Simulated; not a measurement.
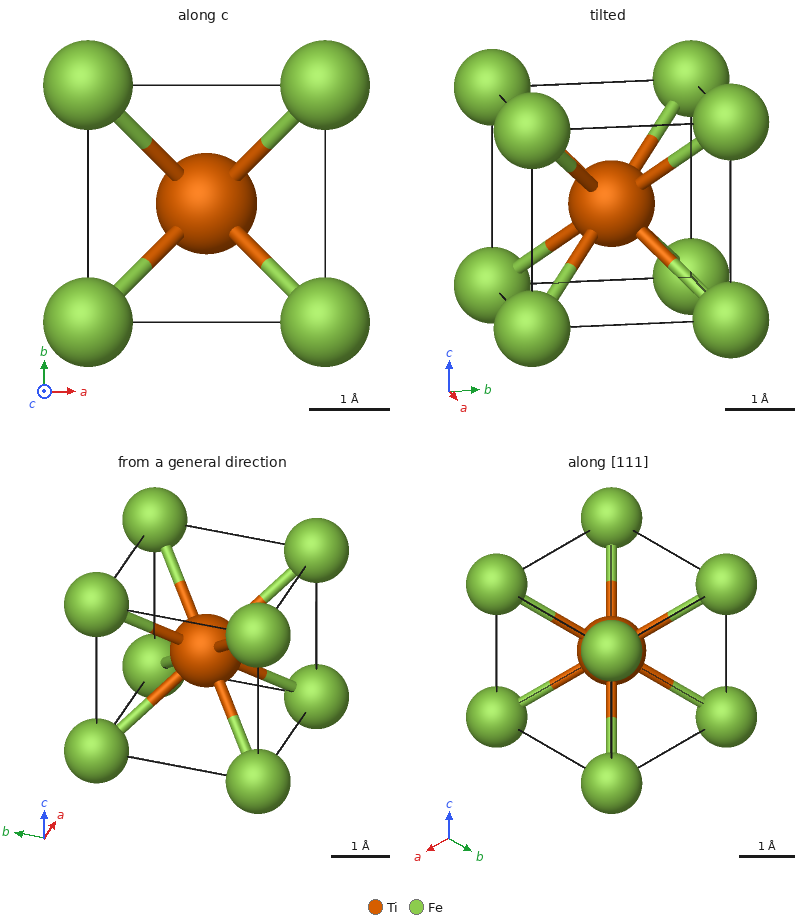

Ball-and-stick model, viewed along the c axis, slightly off an axis, from a general direction and along [111]. The outline marks the conventional unit cell.

Bonds shown: Fe–Ti up to 2.89 Å (cut-off distances).

Q: Formula?

A: TiFe. The cell holds 1 Ti, 1 Fe, counting shared atoms by their share.

Q: Give the space group.

A: Pm-3m (No. 221), with Ti on 1b and Fe on 1a.

Q: Which prototype does it follow?

A: Caesium chloride (CsCl, B2) type.

The starting point was a structure as deposited in the Crystallography Open Database. Earlier steps of the study may have refined or changed the cell and positions. It was run through an electronic-structure code as a DFT input.

At this level of theory the cell isn't at rest (stretched, at -4 GPa), so its distances can differ from those at equilibrium, the more so the softer the solid.

The run behind this (2 atoms in its input) took 7.9 s (wall time) on one thread of Intel Xeon Platinum 8488C (Sapphire Rapids), with a peak memory of 0.42 GiB. The host was shared, and the program was a development build.
